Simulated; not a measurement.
Input structure:

```
Cl Li
1.0
     5.12952   -0.02565    0.00000
    -0.02565    5.12952    0.00000
     0.00000    0.00000    5.12952
Cl Li
4 4
Direct
  0.50000 0.00000 0.00000
  0.00000 0.50000 0.00000
  0.00000 0.00000 0.50000
  0.50000 0.50000 0.50000
  0.00000 0.00000 0.00000
  0.50000 0.50000 0.00000
  0.50000 0.00000 0.50000
  0.00000 0.50000 0.50000
```

Q: Say what kind of structure these coordinates give.

A: The solid is LiCl. Strictly the space group is Immm (No. 71, within 0.01 Å). It is a distorted form of a face-centred cubic structure, space group Fm-3m (No. 225) within 0.25 Å: rock salt (NaCl type). Counting shared atoms by their share gives 4 Li, 4 Cl, or 8 atoms. The polyhedra are LiCl6 octahedra; they share corners and edges. Cl bonds to six Li in an octahedral arrangement at 2.56 Å. The neighbours of Li are six Cl in an octahedral arrangement at 2.56 Å. The bonds build a three-dimensional framework.

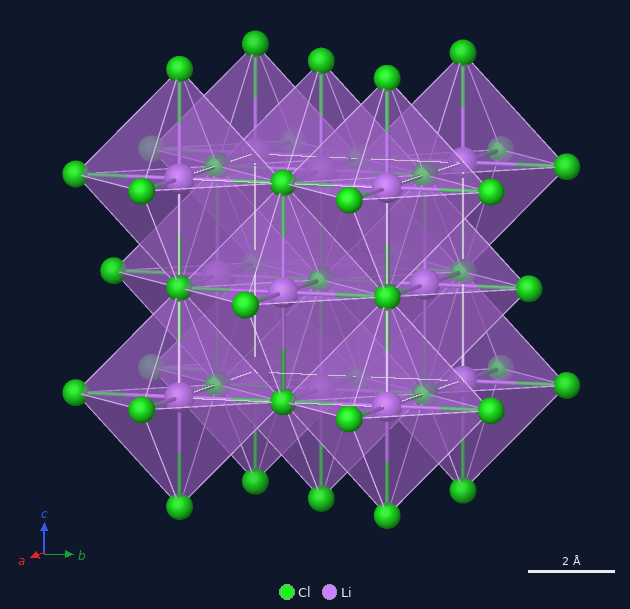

Drawn in the polyhedral manner and seen slightly off an axis. Lines trace the edges of the drawn cell (a repeat of the simulation cell). Some atoms of the next cells are drawn as well. Colours: lithium purple, chlorine green.

Its origin is a structure as deposited in the Crystallography Open Database. The cell was then strained or its atoms displaced on purpose. It went into a calculation with the program.

Time and hardware: the run behind this (2 atoms in its input) took 6.4 s on one thread (processor not recorded). The program was a development build.
